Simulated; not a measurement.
Consider Ba2Ti6O13.

Input file:

```
crystal:
  lattice:
    - [7.5197558518, -1.98181239, 0.0]
    - [7.5197558518, 1.98181239, 0.0]
    - [-1.284827289, 0.0, 9.015322543]
  atoms:
    - { symbol: Ba, position: [0.94781518, 0.94781518, 0.22079293] }
    - { symbol: Ba, position: [0.05218482, 0.05218482, 0.77920707] }
    - { symbol: Ti, position: [0.3305952, 0.3305952, 0.55628894] }
    - { symbol: Ti, position: [0.6694048, 0.6694048, 0.44371106] }
    - { symbol: Ti, position: [0.74783395, 0.74783395, 0.77660073] }
    - { symbol: Ti, position: [0.25216605, 0.25216605, 0.22339927] }
    - { symbol: Ti, position: [0.37849791, 0.37849791, 0.89992681] }
    - { symbol: Ti, position: [0.62150209, 0.62150209, 0.10007319] }
    - { symbol: O, position: [0.5, 0.5, 0.0] }
    - { symbol: O, position: [0.57148603, 0.57148603, 0.30204083] }
    - { symbol: O, position: [0.42851397, 0.42851397, 0.69795917] }
    - { symbol: O, position: [0.63113819, 0.63113819, 0.6221052] }
    - { symbol: O, position: [0.36886181, 0.36886181, 0.3778948] }
    - { symbol: O, position: [0.67358943, 0.67358943, 0.92042886] }
    - { symbol: O, position: [0.32641057, 0.32641057, 0.07957114] }
    - { symbol: O, position: [0.80082294, 0.80082294, 0.56927678] }
    - { symbol: O, position: [0.12648046, 0.12648046, 0.11108848] }
    - { symbol: O, position: [0.87351954, 0.87351954, 0.88891152] }
    - { symbol: O, position: [0.74096621, 0.74096621, 0.24649205] }
    - { symbol: O, position: [0.25903379, 0.25903379, 0.75350795] }
    - { symbol: O, position: [0.19917706, 0.19917706, 0.43072322] }
basis:
  ecutwfc: 420
kpoints:
  mp_grid: { grid: [10, 10, 4] }
hamiltonian:
  xc: pbesol
scf:
  occupations: { method: gaussian, width: 0.1 }
output:
  forces: true
  stress: true
  eigenvalues: true
  write_density: true
  write_potential: true
  elf: true
  volumetric_format: npy
relax:
  adjacent_minimum: "off"
  f_tol: 0.005
  max_steps: 80
  cell: { stress_tol: 0.05 }
```

Run with:

```sh
dft run input.yaml --threads 4 --pin off --max-ram 10240MiB --backend cpu --events-out ev --progress --plain --runs-dir out
```

Below, planes, directions and counts refer to the conventional cell (a = 14.83 Å, b = 3.93 Å, c = 9.05 Å, α = 90.00°, β = 97.83°, γ = 90.00°).

The fields are those of the run's last geometry, not of the input's.

Space group C2/m; a structure from a database of computed crystals, not necessarily the ambient phase; computed without spin polarisation.

The calculation used an electronic-structure code, DFT PBEsol, scalar-relativistic, plane waves, PAW.

Q: What will maps of the valence pseudo-density and electron localisation function show?

A: Ti–O (1.79 Å): the density is about 1.1 e/Å³ at the midpoint; the ELF peaks at about 0.80 in the valence shell of O, 0.5 Å from its nucleus, and is about 0.30 at the midpoint; no localised pair shows between them.
Ba–O (2.72 Å): the density is about 0.24 e/Å³ at the midpoint, with its minimum of 0.21 e/Å³ about 1.5 Å from Ba; the ELF is about 0.15 at the midpoint; no localised pair shows between them.
Ti–Ti (2.86 Å): ρ at the midpoint is about 0.23 e/Å³; the ELF is about 0.15 at the midpoint: no localised pair shows between them.

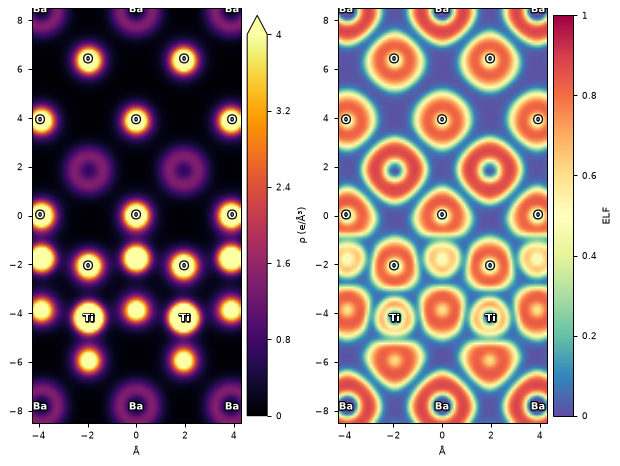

Computed valence pseudo-density and electron localisation function on the (101̄) plane of the conventional cell, in this order. Atoms just off the plane (Ba, 0.3 Å away, Ti, 0.4 Å away and O, 0.3 Å away) can leave unmarked features too.

In a PAW calculation such maps are meaningful between the atoms, not at the nuclei.

The PBEsol cell relaxation behind this (21 atoms in its input) needed 31 min (wall time) on 4 threads of Intel Xeon at 2.5 GHz (Skylake/Cascade Lake), with a peak memory of 2.7 GiB. The host was shared, and the program was a development build.
